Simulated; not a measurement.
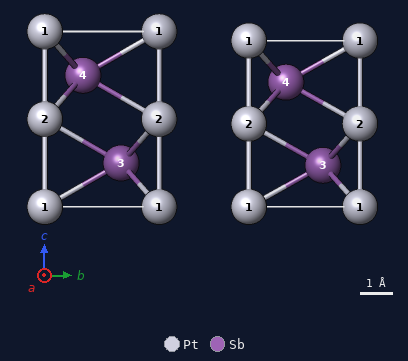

Two geometries of a crystal of SbPt (a generated structure, set up in P6_3/mmc) (coarse preliminary run), drawn at one scale. One is the start of a relaxation, the other its converged end. Style: ball-and-stick. Shown: the cell of the calculation, along the a axis.

Level of theory: DFT PBEsol, scalar-relativistic, plane waves, PAW. (plane-wave cutoff 420 eV; k-point mesh 6 × 6 × 4; occupations gaussian; smearing width 0.1 eV; no spin polarisation; cell and atoms relaxed; force threshold 0.05 eV/Å; at most 60 steps)

### Which of the two is the end point?

The left one is the relaxed one. Case: Ni → Pt on all its sites, cell and atoms relaxed. After 2 accepted moves (3 points after the start) the energy has fallen by 138 meV per atom. All forces vanish by symmetry, so only the cell relaxes. Pressure: 21.52 GPa at the start and −0.05 GPa at the end. The SCF was repeated once at an unchanged geometry on a basis and grid sized afresh for the cell, which shifted the energy by 0.8 meV per atom at most. No atom moves by more than 0.005 Å relative to the cell. Cell: a = b 4.036 → 4.151 Å (+2.9 %), c 5.225 → 5.514 Å (+5.5 %). Volume +11.6 %. Near-neighbour distances that change, for instance: Pt1–Pt2 2.613 → 2.757 Å, Pt1–Sb3 2.671 → 2.765 Å. The space group stays P6_3/mmc (No. 194). Cost: 14 s on 1 thread of Arm Neoverse V2, with other jobs on the host, peak memory 0.38 GiB.
